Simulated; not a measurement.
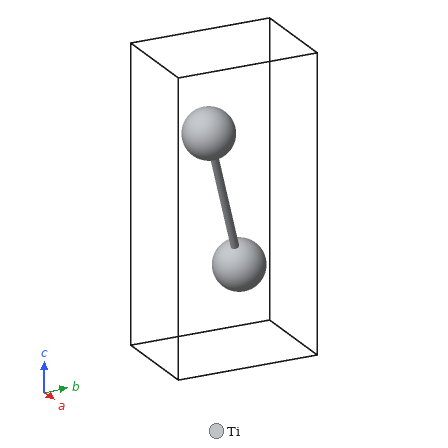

System: Ti, space group P6_3/mmc (No. 194). The picture shows the conventional cell.

Starting cell:
```cif
data_structure
_symmetry_space_group_name_H-M 'P 1'
_symmetry_Int_Tables_number 1
_cell_length_a 2.9500
_cell_length_b 2.9500
_cell_length_c 4.6800
_cell_angle_alpha 90.000
_cell_angle_beta 90.000
_cell_angle_gamma 120.000
_cell_volume 35.27
loop_
_atom_site_label
_atom_site_type_symbol
_atom_site_fract_x
_atom_site_fract_y
_atom_site_fract_z
_atom_site_occupancy
Ti1 Ti 0.33333 0.66667 0.25000 1
Ti2 Ti 0.66667 0.33333 0.75000 1
```

Method: volume and cell lengths of one structure relaxed by several density functionals; plane waves with PAW datasets, Γ-centred k mesh. All runs: no spin polarisation.

- occupations: Gaussian
- smearing width: 0.1 eV

The space group named is that of the starting cell.

Describe the result: the volume by functional. The cases: LDA; PBE; PBE+D3(BJ).

LDA gives 16.11 Å³/atom, PBE+D3(BJ) 16.50 Å³/atom and PBE 17.39 Å³/atom.

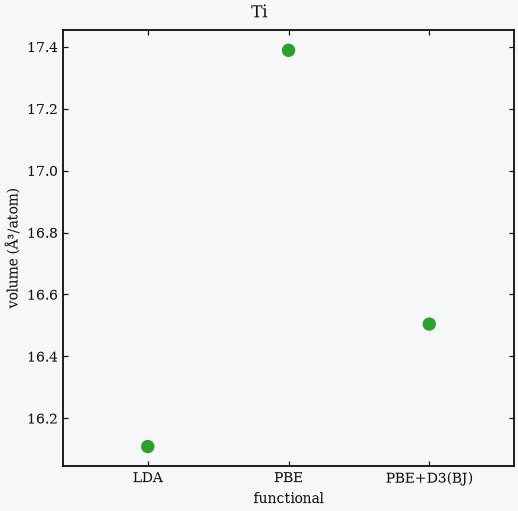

Cost: 3 of the runs behind this (inputs of 2 atoms) took 26 to 48 s of wall time each, on one thread of Arm Neoverse V2 or Intel Xeon Platinum 8259CL (Skylake/Cascade Lake). The hosts were shared, and the program was a development build.
